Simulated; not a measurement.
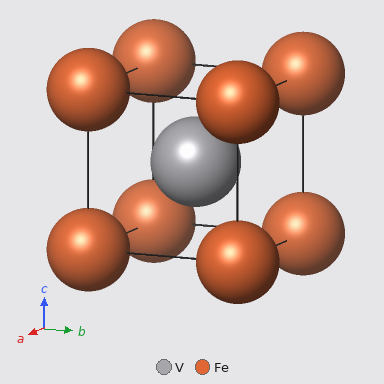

View slightly off an axis, drawn as a spheres-only model. Atoms at the boundary of the conventional unit cell (the box) are drawn once for each face, edge or corner they touch.

### Work out the formula from the picture.

VFe. The cell holds 1 V, 1 Fe, counting shared atoms by their share.

### To which lattice type does it belong?

Primitive cubic.

### Which of the 230 space groups is it?

Pm-3m (No. 221), with V on 1b and Fe on 1a.

### What is the name of this structure type?

Caesium chloride (CsCl, B2) type.

The structure comes from a structure as deposited in the Crystallography Open Database. Earlier steps of the study may have refined or changed the cell and positions. It was run through an electronic-structure code as a DFT input.

At this level of theory the cell isn't at rest (stretched, at -6 GPa), so its distances can differ from those at equilibrium, the more so the softer the solid.

The run behind this (2 atoms in its input) took 77 s (wall time) on one thread (processor not recorded). The program was a development build.
